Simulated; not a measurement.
System: AlGaN$_{2}$, space group P3m1 (No. 156), 4 atoms in the cell.

```xyz
4
Lattice="3.1453 0.0000 0.0000 -1.5726 2.7239 0.0000 0.0000 0.0000 5.0969" Properties=species:S:1:pos:R:3 pbc="T T T"
Ga    1.5726    0.9080    2.5340
Al    0.0000    0.0000    5.0931
N     0.0000    0.0000    3.2017
N     1.5726    0.9080    0.5699
```

Method: r2SCAN, built-in PAW, no spin polarisation, no spin-orbit coupling, 10×10×5 k mesh, 500 eV cutoff, Fermi-Dirac smearing of 0.05 eV.

What does the calculation give for the electronic structure? The path is Γ–M–K–Γ–A–L–H–A|L–M|K–H.

The material is gapped. The gap along this path is 3.38 eV and direct: both edges lie at Γ. Two bands meet at the valence-band top at Γ: it is doubly degenerate (spin aside). The next level lies only 0.14 eV lower. The top valence band spans 2.7 eV and the lowest conduction band 3.9 eV. The direct gaps are 3.38 eV at Γ, 8.21 eV at K and 6.59 eV at L.

The PAW data sets were made with another functional. LDA, GGA and most meta-GGA functionals understate gaps. The cell comes from a database of computed structures, and whether it is the stable form of this composition wasn't checked.

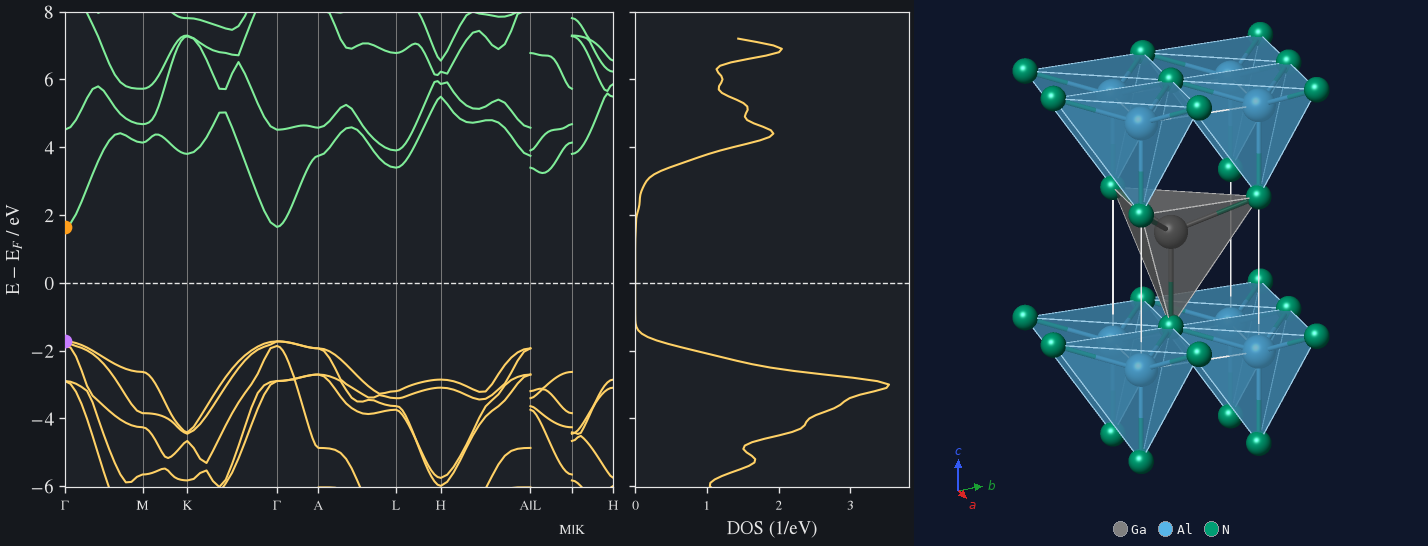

Band structure and density of states, beside the structure. Energies are counted from the Fermi level. The DOS curve is built from the levels of the k mesh with Gaussians 0.55 eV wide, which also blur the band edges; ripples of that width can come from the mesh.

Run time: a run of the r2SCAN band structure behind this (4 atoms in its input) needed 15 s on one thread of Intel Xeon at 2.3 GHz, with a peak memory of 0.48 GiB. Command: `dft run input.yaml --threads 1 --pin off --max-ram 3584MiB --backend cpu --events-out ev --progress --plain --runs-dir out`. The host was shared, so the time is rough. The program was a development build.
